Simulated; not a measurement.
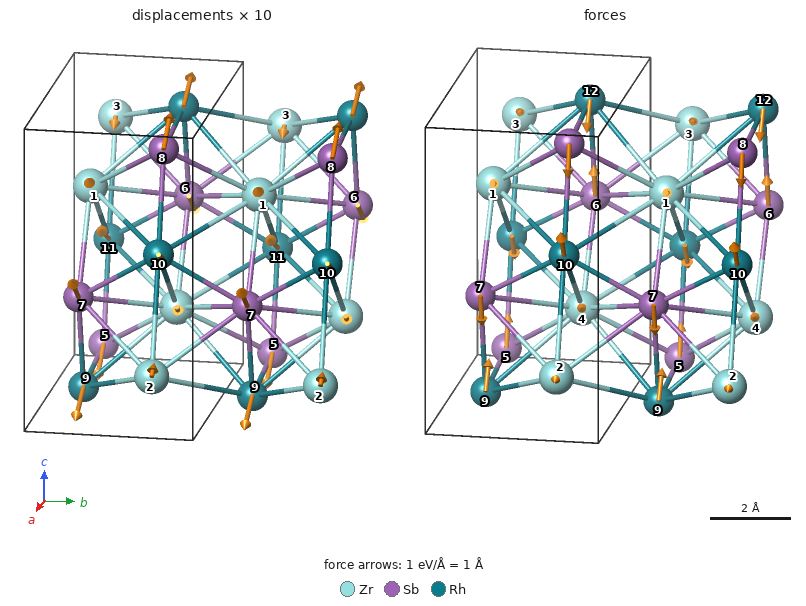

Left: a symmetric starting cell of ZrSbRh (made from another compound by putting Rh in place of Pd), with orange arrows for the displacements applied to it (without the part that the change of the cell carries along). Right: the displaced structure with the computed forces. Besides, the cell is strained by +3.5 % along a, +2.5 % along b, +1.5 % along c (volume +7.7 %). Style: ball-and-stick. Shown: the cell of the calculation, repeated 1 × 2 × 1 with one cell outlined, from a free direction.

Theory: DFT PBEsol, scalar-relativistic, plane waves, PAW. Set-up: plane-wave cutoff 420 eV; k-point mesh 6 × 8 × 6; occupations gaussian; smearing width 0.1 eV; no spin polarisation.

**Describe the distortion and the response.**

Atoms are displaced by up to 0.13 Å (root mean square over those that move 0.10 Å) relative to the cell: Rh12 0.13 Å along [−2 0 1], Sb7 0.12 Å along [3 0 2], Zr3 0.04 Å along [3 0 −2]. No relaxation follows. The starting cell wasn't computed here and needn't be at equilibrium, so the pressure needn't be due to the change alone. The pressure is −13.1 GPa (not all of it need come from the change, since the unchanged cell can be under pressure at this level too). The principal stresses (compression positive) are −10.8 GPa along b, −14.0 GPa along c, −14.4 GPa along a. The largest forces, 0.9 eV/Å, act on Sb5, Sb6, Sb7 and Sb8; on Sb7 it points along [−1 0 −3]. The forces mostly point back along the displacements (cosine −0.81). Among the bonded contacts that change: Sb–Zr 2.960 → 3.151 Å, Rh–Sb 2.649 → 2.808 Å, Rh–Zr 3.079 → 3.228 Å, Rh–Sb 2.732 → 2.847 Å. The space group stays Pnma (No. 62).

Cost: the PBEsol single point behind this (12 atoms in its input) took 1.7 min on 2 threads (processor not recorded). Command: `dft run input.yaml --threads 2 --pin off --max-ram 2662MiB --backend cpu --events-out ev --progress --plain --runs-dir out`. The program was a development build.
